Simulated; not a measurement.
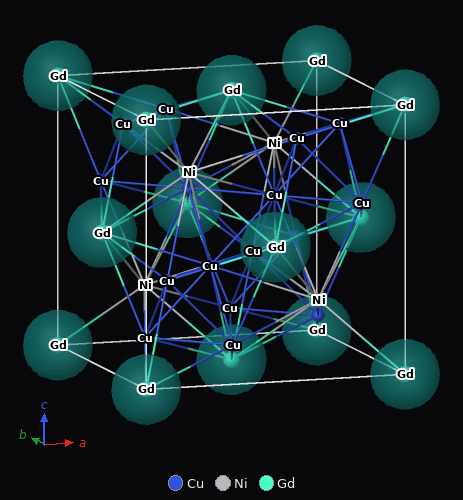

The picture shows: GdCu4Ni. Isosurfaces of the spin density (up minus down) at +0.2 (teal) and −0.2 e/Å³ (pink), seen slightly off an axis. Sticks mark near contacts.

Space group F-43m; a cell that goes back to a database of computed crystals (as listed there, or changed since), not necessarily the ambient phase; spin-polarised.

The calculation used DFT PBE, scalar-relativistic, plane waves, PAW.

```yaml
crystal:
  lattice:
    - [0.00000, 0.00000, -7.03269]
    - [0.00000, 7.03269, 0.00000]
    - [7.03269, 0.00000, 0.00000]
  atoms:
    - { symbol: Cu, position: [0.12372, 0.62372, 0.87628] }
    - { symbol: Cu, position: [0.12372, 0.12372, 0.37628] }
    - { symbol: Cu, position: [0.62372, 0.62372, 0.37628] }
    - { symbol: Cu, position: [0.62372, 0.12372, 0.87628] }
    - { symbol: Cu, position: [0.87628, 0.37628, 0.87628] }
    - { symbol: Cu, position: [0.87628, 0.87628, 0.37628] }
    - { symbol: Cu, position: [0.37628, 0.37628, 0.37628] }
    - { symbol: Cu, position: [0.37628, 0.87628, 0.87628] }
    - { symbol: Cu, position: [0.87628, 0.62372, 0.12372] }
    - { symbol: Cu, position: [0.87628, 0.12372, 0.62372] }
    - { symbol: Cu, position: [0.37628, 0.62372, 0.62372] }
    - { symbol: Cu, position: [0.37628, 0.12372, 0.12372] }
    - { symbol: Cu, position: [0.12372, 0.37628, 0.12372] }
    - { symbol: Cu, position: [0.12372, 0.87628, 0.62372] }
    - { symbol: Cu, position: [0.62372, 0.37628, 0.62372] }
    - { symbol: Cu, position: [0.62372, 0.87628, 0.12372] }
    - { symbol: Ni, position: [0.25000, 0.25000, 0.75000] }
    - { symbol: Ni, position: [0.25000, 0.75000, 0.25000] }
    - { symbol: Ni, position: [0.75000, 0.25000, 0.25000] }
    - { symbol: Ni, position: [0.75000, 0.75000, 0.75000] }
    - { symbol: Gd, position: [0.50000, 0.00000, 0.50000] }
    - { symbol: Gd, position: [0.50000, 0.50000, 0.00000] }
    - { symbol: Gd, position: [0.00000, 0.00000, 0.00000] }
    - { symbol: Gd, position: [0.00000, 0.50000, 0.50000] }
```

Question: Describe the spin distribution.

Answer: The largest spin moments sit on Gd: +7.0 μB (×4) in one cell of 24 atoms: parallel moments (a ferromagnetic arrangement) in this solution. The cell of the calculation (24 atoms) carries 28.7 μB of net spin moment. Only one sign reaches the isovalue.

Timing: the PBE single point behind this (24 atoms in its input) took 44 s of wall time on 8 threads of Intel Xeon 6975P-C (Granite Rapids), with a peak memory of 4.5 GiB. Command: `dft run input.yaml --threads 8 --pin off --max-ram 14336MiB --backend cpu --events-out ev --progress --plain --runs-dir out`. The host was shared, so the time is rough. The program was a development build.
